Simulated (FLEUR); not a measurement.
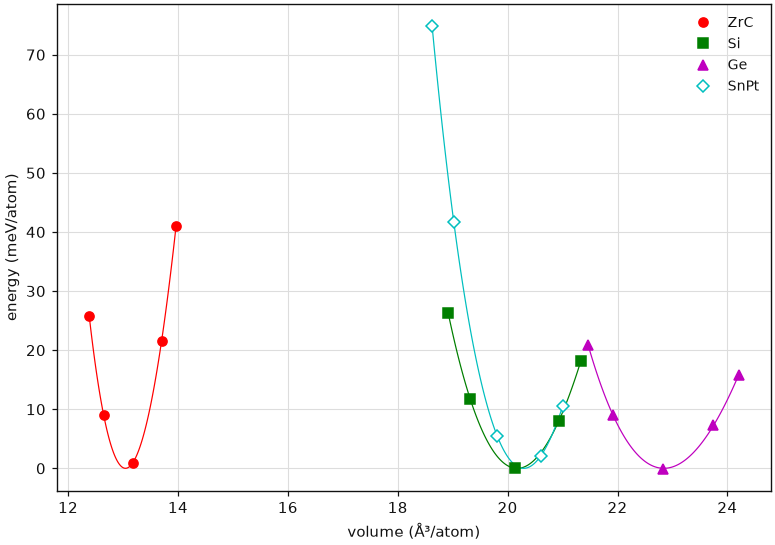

How it was computed, with FLEUR MaX-R8.1 (later development tree): all-electron LAPW DFT, no spin polarisation; energies at scaled volumes of the given cell, shape and fractions fixed, counted from the fit's minimum, third-order Birch-Murnaghan fit. Level: r2SCAN.

occupations Fermi–Dirac; smearing width 0.05 eV; potentials all electron.

Energy against volume, with one curve for each compound, for Ge, Si, SnPt and ZrC (all in space group P6_3/mmc (No. 194)).

Settings that differ: ZrC: k mesh 9×9×5; Si: k mesh 8×8×4; Ge: k mesh 8×8×4; SnPt: k mesh 8×8×5.

The fitted equilibrium volumes, smallest first, are ZrC 13.045, Si 20.174, SnPt 20.292, Ge 22.843 Å³/atom. The fitted bulk moduli, smallest first, are Ge 70.5, Si 96.4, SnPt 146.0, ZrC 226.6 GPa.

Limits of the calculation: spin-orbit coupling left out, heavy elements (SnPt); shape and atomic fractions are frozen while scaling, which makes layered, chain and framework solids too stiff.
